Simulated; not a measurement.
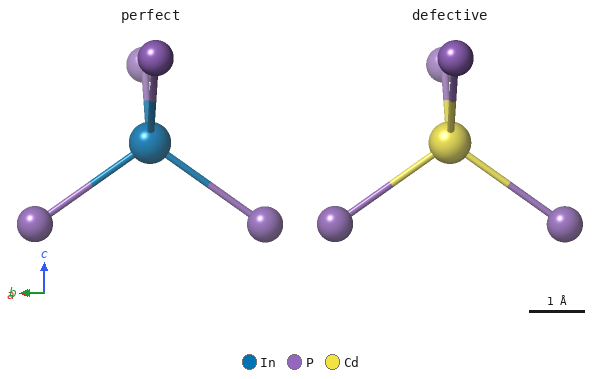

Left: perfect InP. Right: the same region with one point defect, after relaxing the atoms in a supercell of 32 sites. Style: ball-and-stick. Shown: the atoms within 3.8 Å of one point, from a free direction.

Theory: DFT PBE, scalar-relativistic, plane waves, PAW. Settings: plane-wave cutoff 420 eV; k-point mesh 2 × 2 × 2; occupations gaussian; smearing width 0.02 eV; mesh shifted by (0.5, 0.5, 0.5); no spin polarisation. The cell is small and the k-mesh coarse, so the numbers are rough. A uniform background neutralises the charged cell. The axes drawn are those of the host's conventional cell.

**What kind of defect was made?**

An indium atom is replaced by cadmium.

The charge state of the cell is −1.

**What does the relaxation do around it?**

In the host the In atom has 4 P at 2.58 Å; the Cd atom ends with 4 P at 2.58 Å. Of the host's atoms, an indium atom moves furthest from its site, by 0.03 Å.

Wall-clock times with 32 atoms in the input, where recorded: PBE single point, 16 s; PBE relaxation, 92 s. They ran on 4 threads of Arm Neoverse V2. The times give a sense of scale, and aren't a controlled comparison. The machines were shared, and the program was a development build.
